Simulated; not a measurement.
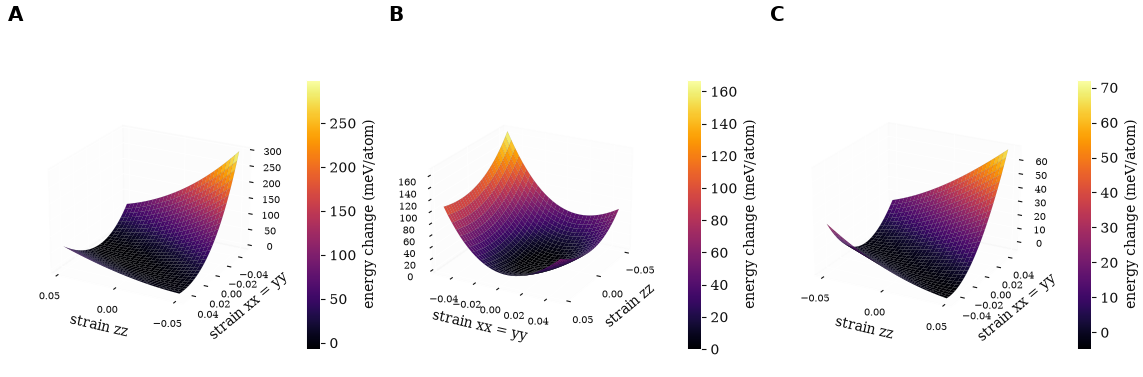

Each panel shows the map of the energy change over strain zz and strain xx = yy for one of these solids: Ca, Im-3m (No. 229), 45.0 Å³/atom; HgPd, P4/mmm (No. 123), 16.9 Å³/atom; PbS, Fm-3m (No. 225), 26.1 Å³/atom.

How it was computed, with an electronic-structure code: biaxial strain in the xy plane and strain along z of a crystal, fractional coordinates fixed, by plane-wave density functional theory with PAW datasets, free energies less that of the undisturbed cell, pressure positive in compression. Level: r2SCAN, no spin polarisation.

Which panel belongs to which solid?

Answer. A is HgPd (energy change from −7 meV/atom to 299 meV/atom); B is PbS (energy change from 0 meV/atom to 167 meV/atom); C is Ca (energy change from −4.77 meV/atom to 72.23 meV/atom).

For Ca, limits of the calculation: reference crystal is not relaxed.

For HgPd, limits of the calculation: reference crystal is not relaxed.

For PbS, limits of the calculation: reference crystal is not relaxed.

Timing: 74 of the runs behind this (r2SCAN single point) took 3.4 to 45 s of wall time each (median 18 s), on one thread of Arm Neoverse V1. Launch command: `dft run input.yaml --threads 1 --pin off --max-ram 2560MiB --backend cpu --events-out ev --progress --plain --runs-dir out`. The hosts were shared, and the program was a development build.
